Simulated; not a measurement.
System: AlBiO₃, space group R3c (No. 161).

Input of the run:
```
crystal:
  lattice:
    - [2.68145494, 1.5481387314, 4.4209172629]
    - [-2.68145494, 1.5481387314, 4.4209172629]
    - [0.0, -3.0962774628, 4.420917263]
  atoms:
    - { symbol: Al, position: [0.2787462613, 0.2787462613, 0.2787462613] }
    - { symbol: Al, position: [0.7787462613, 0.7787462613, 0.7787462613] }
    - { symbol: Bi, position: [0.0064100664, 0.0064100664, 0.0064100664] }
    - { symbol: Bi, position: [0.5064100664, 0.5064100664, 0.5064100664] }
    - { symbol: O, position: [0.5500320966, 0.0798536508, 0.9884599249] }
    - { symbol: O, position: [0.0500320966, 0.4884599249, 0.5798536508] }
    - { symbol: O, position: [0.9884599249, 0.5500320966, 0.0798536508] }
    - { symbol: O, position: [0.4884599249, 0.5798536508, 0.0500320966] }
    - { symbol: O, position: [0.5798536508, 0.0500320966, 0.4884599249] }
    - { symbol: O, position: [0.0798536508, 0.9884599249, 0.5500320966] }
kpoints:
  mp_grid: { grid: [4, 4, 4] }
hamiltonian:
  xc: pbesol
scf:
  occupations: { method: fixed }
phonons:
  method: dfpt
  dielectric: true
  qpoints: [[0, 0, 0]]
  rigid_motions: translations
```

Run as:
```bash
dft run input.yaml --threads 4 --pin off --max-ram 6451MiB --backend cpu --events-out ev --progress --plain --runs-dir out
```

Computed with an electronic-structure code: perturbation theory at the zone centre of a relaxed insulator, optical modes (intensities summed over a level), dielectric tensors and Born charges, a negative frequency is imaginary, spin-unpolarised plane waves. Level: PBEsol, no spin-orbit coupling.

periodic directions 3; potentials PAW; wave cutoff 420 eV; k mesh 4×4×4.

Describe the result: the infrared spectrum of the zone-centre phonons.

The strongest infrared line is at 381.8 cm⁻¹, followed by 130.2 (65 % of it), 390.0 (54 % of it) and 150.2 (28 % of it).

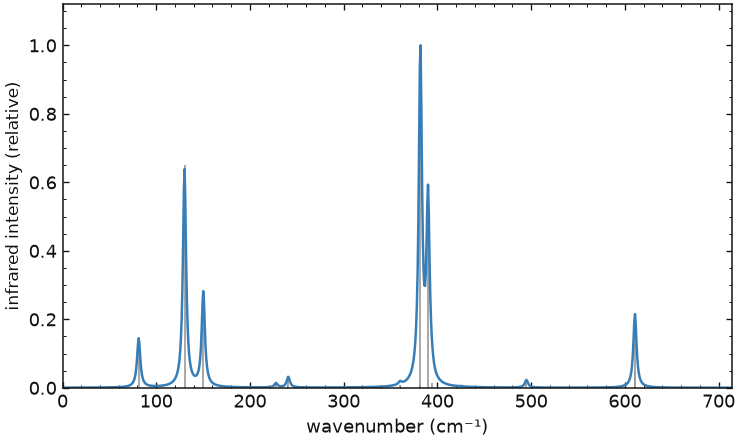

Lines are broadened by Lorentzians of 4.1 cm⁻¹ full width; the spectrum is scaled to its strongest line. These are zero-field (TO) frequencies; inactive modes don't show.

Keep in mind: response not fully shown to be converged on the k mesh.

Timing: the PBEsol phonon run behind this took 3.6 min of wall time on 4 threads of Intel Xeon at 2.5 GHz (Skylake/Cascade Lake), with a peak memory of 1.2 GiB. The host was shared, so the time is rough. The program was a development build.
